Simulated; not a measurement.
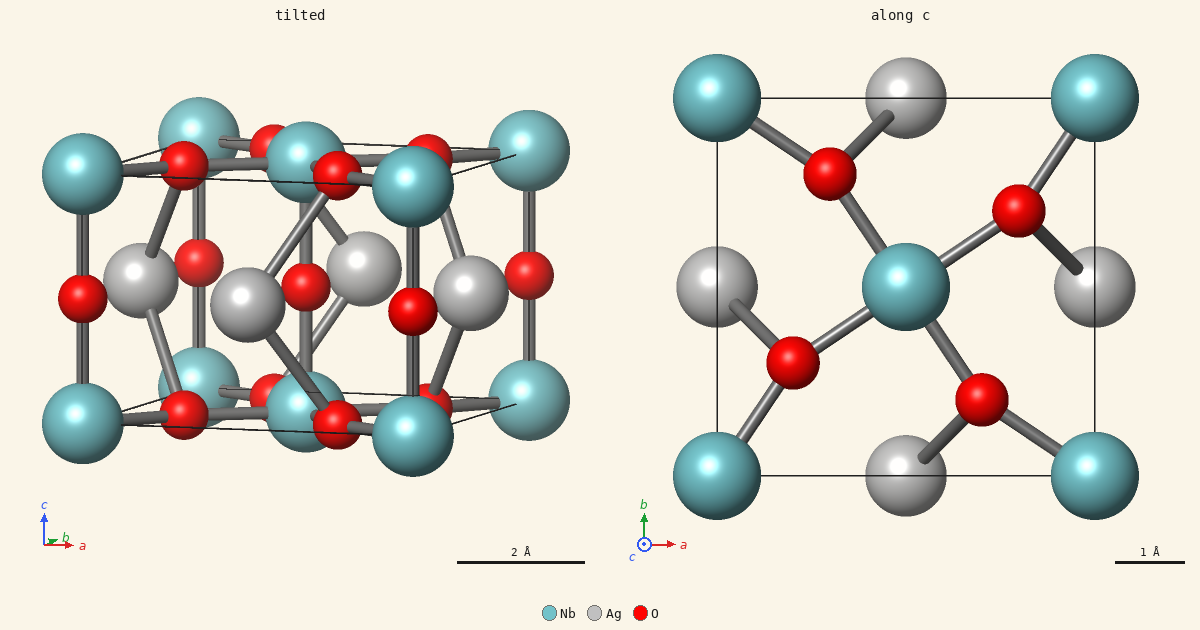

Structure drawing (ball-and-stick), viewed slightly off an axis and along the c axis. The lines enclose the conventional unit cell; boundary atoms appear with their images.

NbAgO3, space group P4/mbm (No. 127), a = 5.535 Å, b = 5.535 Å, c = 3.967 Å, α = 90.00°, β = 90.00°, γ = 90.00°. Provenance: a structure listed in the Materials Project. Earlier steps of the study may have refined or changed the cell and positions. It went into a calculation with the program.

This one geometry was computed with an electronic-structure code (DFT, plane waves, PAW) at six levels of theory: LC-wPBE, PBE0, LDA, r2SCAN, dielectric-dependent PBE0 (fraction 1/eps_inf of PBE) and HSE06. It was relaxed beforehand with r2SCAN.

Q: Which level gives the highest pressure at this volume, and what does that say about its equilibrium volume?

A: Highest: dielectric-dependent PBE0 (fraction 1/eps_inf of PBE) (1.5 GPa), which points to the largest equilibrium volume. Lowest, with the smallest volume: LDA (-7.4 GPa). Levels within 0.5 GPa of each other can't be told apart.

Q: How does the band gap change with the level of theory?

A: LDA: a gap of 0.98 eV, direct; r2SCAN: a gap of 1.36 eV, direct; dielectric-dependent PBE0 (fraction 1/eps_inf of PBE): a gap of 1.97 eV, direct; HSE06: a gap of 2.35 eV, direct; PBE0: a gap of 3.07 eV, direct; LC-wPBE: a gap of 7.41 eV, direct.

Q: Collect the results in a table.

A:
| level | cutoff (eV) | k-mesh of the run's cell | gap (eV) | pressure (GPa) |
| --- | --- | --- | --- | --- |
| LC-wPBE | 420 | 4×4×4 | 7.41 | -4.8 |
| PBE0 | 420 | 4×4×4 | 3.07 | -2.0 |
| LDA | 420 | 6×6×6 | 0.98 | -7.4 |
| r2SCAN | 500 | 6×6×6 | 1.36 | 0.0 |
| dielectric-dependent PBE0 (fraction 1/eps_inf of PBE) | 420 | 4×4×4 | 1.97 | 1.5 |
| HSE06 | 420 | 4×4×4 | 2.35 | -1.9 |

Gaps are taken on the k-mesh or band path of each run.

Timing: 6 timed runs behind this (inputs of 10 atoms) took 6.1 s to 2.5 min of wall time each (median 94 s), on 4 threads of Intel Xeon Platinum 8259CL (Skylake/Cascade Lake). Of these: LDA single point, 6.1 s; r2SCAN single point, 11 s; LC-wPBE single point, 69 s; HSE06 single point, 2 min; PBE0 single point, 2 min. Launch command: `dft run input.yaml --threads 4 --pin off --max-ram 7372MiB --backend cpu --events-out ev --progress --plain --runs-dir out`. Each time covers all that its run computed. The hosts were shared, so the times are rough. The program was a development build.
